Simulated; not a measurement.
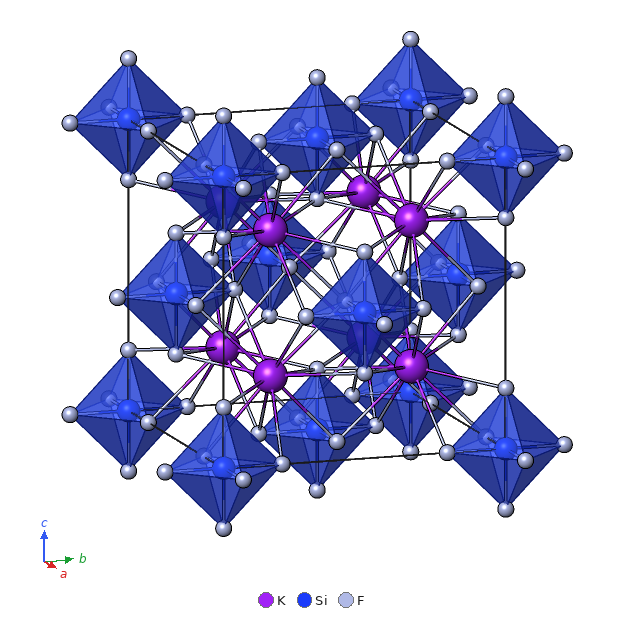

Polyhedral drawing of the structure, looking slightly off an axis. The conventional unit cell is drawn as a box. Some atoms of the next cells are drawn as well.

Edges and angles: a = 8.28 Å, b = 8.28 Å, c = 8.28 Å, α = 90.00°, β = 90.00°, γ = 90.00°.

The composition is K2SiF6.

Question: Give the crystal system and centring.

Answer: Face-centred cubic.

Question: What surrounds each K atom?

Answer: Twelve F at about 2.9 Å.

Question: Describe the environment of the Si atoms.

Answer: Each Si has six F in an octahedral arrangement at about 1.7 Å.

Question: State the type of polyhedra and their mode of sharing.

Answer: The polyhedra are SiF6 octahedra; they share no atoms with one another.

It goes back to a measured structure from the Crystallography Open Database. The structure drawn was relaxed with DFT, PBE, plane waves, PAW.

Cost: the PBE relaxation behind this (9 atoms in its input) took 20 s (wall time) on 2 threads of AMD EPYC 7R13 (Zen 3). The host was shared, and the program was a development build.
